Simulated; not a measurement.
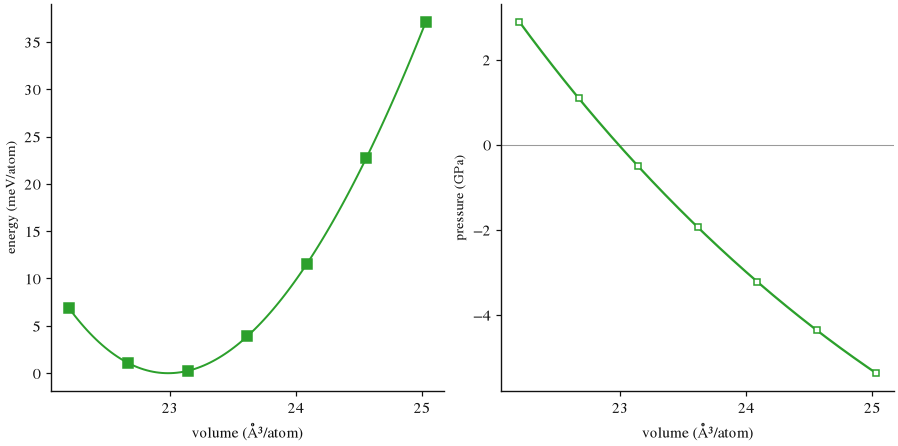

Method: plane-wave DFT, no spin polarisation; energies at scaled volumes of the given cell, shape and fractions fixed, counted from the fit's minimum, third-order Birch-Murnaghan fit. Level: r2SCAN.

```
       setting        value
        k mesh        8×8×8
   occupations  Fermi–Dirac
smearing width      0.05 eV
    potentials   built-in PAW
   wave cutoff       500 eV
density cutoff      2000 eV
```

Cell as given: a = 7.035 Å, b = 7.035 Å, c = 7.035 Å, α = 33.50°, β = 33.50°, γ = 33.50°; 4 atoms.

Figure. Energy and pressure against volume for InGaP₂, space group R3m (No. 160).

A third-order Birch–Murnaghan fit gives V0 = 22.99 Å³/atom, B0 = 76.5 GPa and B′ = 4.6. The energy is 6.88 meV/atom at volume 22.20 Å³/atom and 37.11 meV/atom at 25.03 Å³/atom; the lowest computed point is at volume 23.14 Å³/atom (0.25 meV/atom), in a single well. The pressure falls from 2.89 GPa at volume 22.20 Å³/atom to −5.37 GPa at 25.03 Å³/atom, and changes sign near 22.99 Å³/atom.

Keep in mind: the atomic fractions, and in a volume scan the shape, are frozen while scaling, which makes layered, chain and framework solids too stiff.

Timing: a run of the r2SCAN equation of state behind this (4 atoms in its input) took 2.3 min on one thread of Intel Xeon at 2.3 GHz. The host was shared, and the program was a development build.
